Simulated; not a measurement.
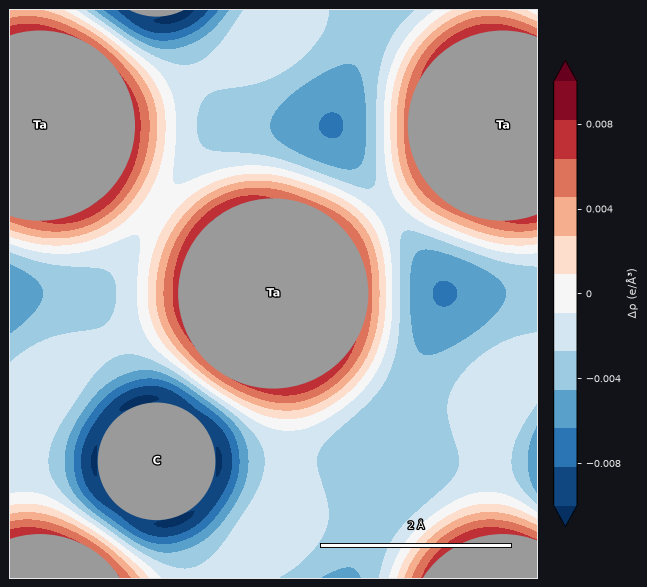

Ta$_{2}$C: difference of two self-consistent densities at the same geometry, ρ(LDA) − ρ(PBE), on the (110) plane of the conventional cell. Grey discs cover the cores, where the PAW densities can't be compared. Cores are masked to 1.0 Å (Ta) and 0.6 Å (C).

Space group P-3m1. Spin-orbit coupling, left out here, splits and shifts the levels of such heavy elements, by tenths of an eV up to several eV.

Both runs: unnamed code, scalar-relativistic, plane waves and PAW, same cutoff, k-points and PAW files (made with PBE).

Question: How does the change of level move the electrons?

Answer: Against PBE, and outside the masked cores, the largest gain lies at the edge of the masked core of Ta, and the largest loss lies at the edge of the masked core of C.
- Bader charges are Ta +0.96 and C −1.93 e with PBE and Ta +0.91 and C −1.83 e with LDA.
- At this volume the pressure is 4 GPa with PBE and −8 GPa with LDA.

Run times: 52 s (LDA) and 55 s (base cell), on 1 thread of Arm Neoverse N1, on a shared host.
